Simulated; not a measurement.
Read the following structure.

```
Mg Se
1.0
     4.08846    0.00000    0.00000
    -2.04423    3.54071    0.00000
     0.00000    0.00000    6.54528
Mg Se
2 2
Direct
  0.66667 0.33333 0.49701
  0.33333 0.66667 0.99701
  0.66667 0.33333 0.87799
  0.33333 0.66667 0.37799
```

> Before looking at a picture, describe the arrangement of atoms.

It has the composition MgSe. Space group P6_3mc (No. 186), lattice primitive hexagonal. In terms of structure types, this is wurtzite. Atoms per cell: 4 (2 Mg, 2 Se). Each Mg atom is coordinated by four Se in a tetrahedral arrangement at 2.49 Å. Each Se is bonded to four Mg in a tetrahedral arrangement at 2.49 Å. The bonds build a three-dimensional framework.

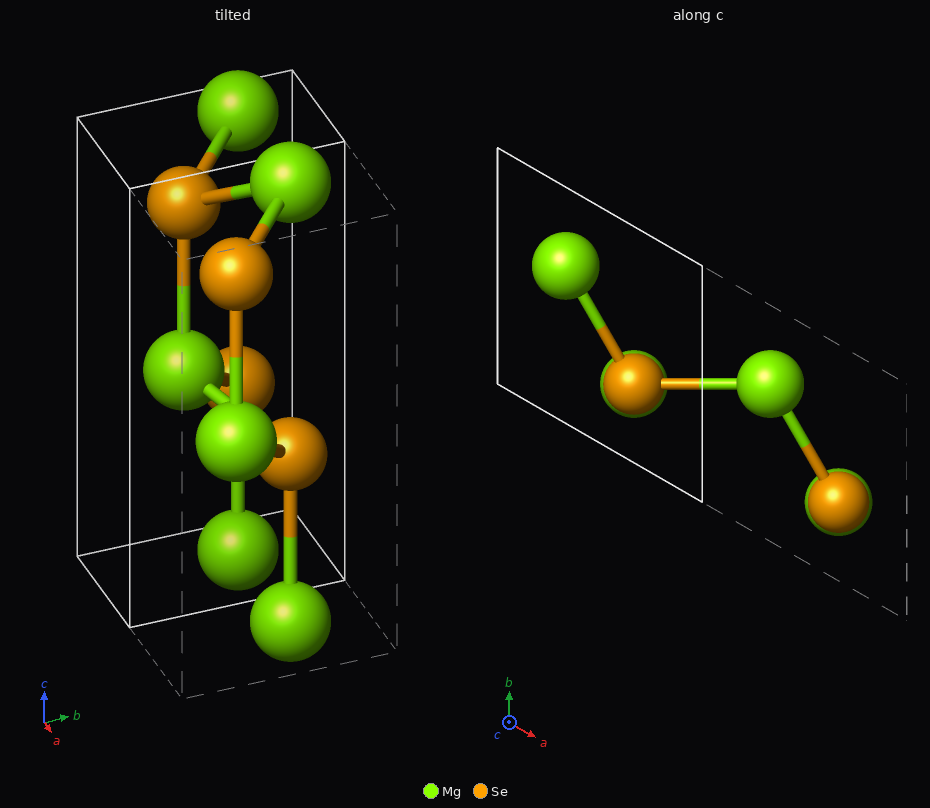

View slightly off an axis and along the c axis, drawn as a ball-and-stick model. A block of 2×1×1 cells is shown, with one conventional unit cell in solid outline. Colours: magnesium green, selenium orange.

It goes back to a structure listed in the Materials Project. The cell was then strained or its atoms displaced on purpose. It was relaxed at fixed volume with DFT PBE, scalar-relativistic, plane waves, PAW.

At this level of theory the cell isn't at rest (compressed, at 7 GPa), so its distances can differ from those at equilibrium, the more so the softer the solid.

The PBE fixed-volume relaxation behind this (4 atoms in its input) took 17 s of wall time on one thread of Intel Xeon Platinum 8259CL (Skylake/Cascade Lake). The command was `dft run input.yaml --threads 1 --pin off --max-ram 2560MiB --backend cpu --events-out ev --progress --plain --runs-dir out`. The host was shared, so the time is rough. The program was a development build.
